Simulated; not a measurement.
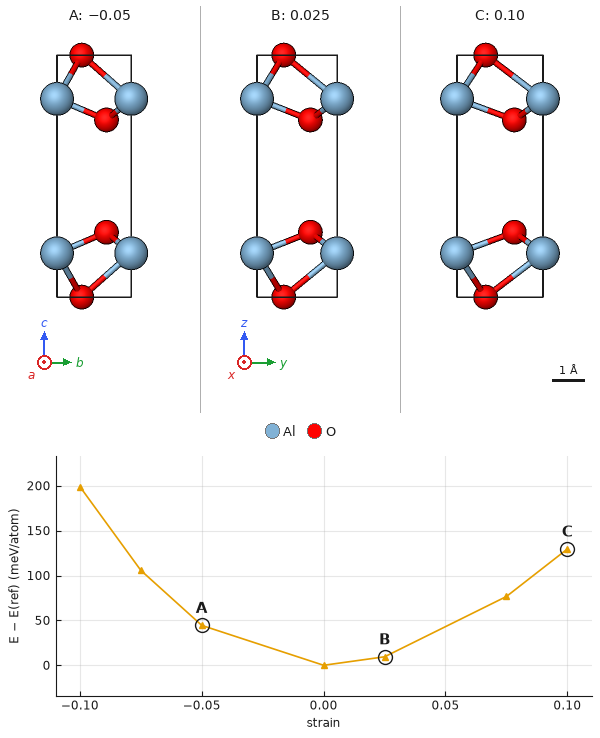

A scan of crystalline Al2O3 (P-6m2): the cell is strained along y alone, with the atoms kept at their fractional coordinates. x, y and z are the Cartesian axes of the input. The lettered frames are marked on the plot. The picture is a ball-and-stick view of the cell of the calculation, repeated 1 × 1 × 1 with one cell outlined, seen along the a axis.

All numbers below come from DFT r2SCAN, scalar-relativistic, plane waves, PAW. (plane-wave cutoff 500 eV; k-point mesh 12 × 12 × 4; occupations gaussian; smearing width 0.05 eV; no spin polarisation). Energies (free energies at the smearing named) are counted from the relaxed crystal.

**What does the scan show?**

Of the computed points the lowest is at the strain 0.00, 0.0 meV/atom. The distortion takes the space group from P-6m2 to Amm2. At the strain −0.10 the cell of the drawing goes b 2.856 → 2.644 Å, γ 120.0° → 122.7°.

Limits of the set-up: without a dispersion correction the spacing of layers or molecules that only dispersion holds together is unreliable.

Time and hardware: 7 of the runs behind this (r2SCAN single point; inputs of 5 atoms) took 30 to 50 s of wall time each (median 46 s), on one thread of Intel Xeon at 2.5 GHz (Skylake/Cascade Lake). The hosts were shared, so the times are rough. The program was a development build.
